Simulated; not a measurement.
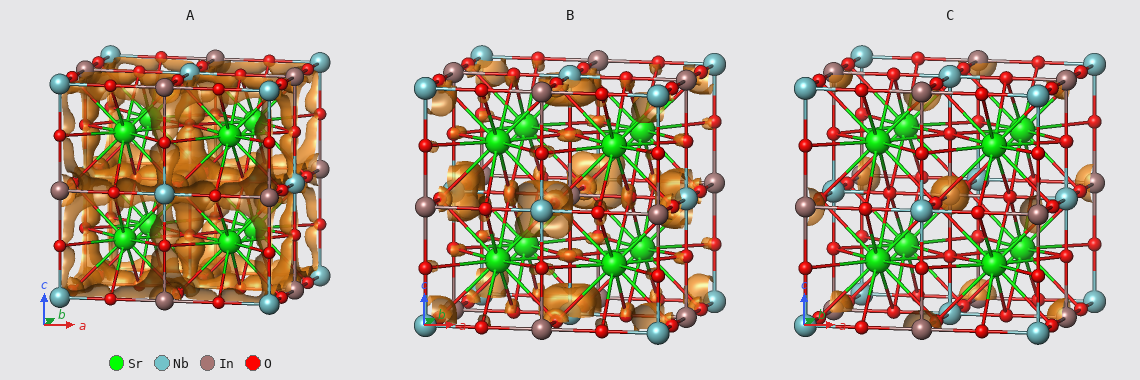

Sr₂NbInO₆: densities of the states in three energy windows, as isosurfaces (each at a level of its own) in the conventional cell.

Space group Fm-3m; not relaxed (largest force 0.5 eV/Å); the calculation finds a residual pressure of about −2 GPa at this fixed cell. The cell comes from a database of computed structures, not from a measurement.

These are results of DFT PBE, scalar-relativistic, plane waves, PAW, not measurements.

In a PAW calculation such maps are meaningful between the atoms, not at the nuclei.

Match the panels to the energy ranges (zero at the valence-band maximum): −12.1 to −11.6 eV, −6.0 to −4.6 eV and +3.5 to +4.1 eV.

Answer. Panel A: −6.0 to −4.6 eV, a separate group of bands, mainly O 2p (65 %), In 5s (25 %) and Nb 4d (10 %).
Panel B: +3.5 to +4.1 eV, the bottom of the conduction band, mainly Nb 4d (70 %) and O 2p (25 %).
Panel C: −12.1 to −11.6 eV, a separate group of bands, mainly In 4d (95 %).
The characters are Löwdin shares on a minimal set of atomic orbitals.

Time and hardware: of two timed runs behind this (inputs of 10 atoms), the shorter needed 8.1 s of wall time and the longer 56 s, on 2 threads of Arm Neoverse N1. The hosts were shared, so the times are rough. The program was a development build.
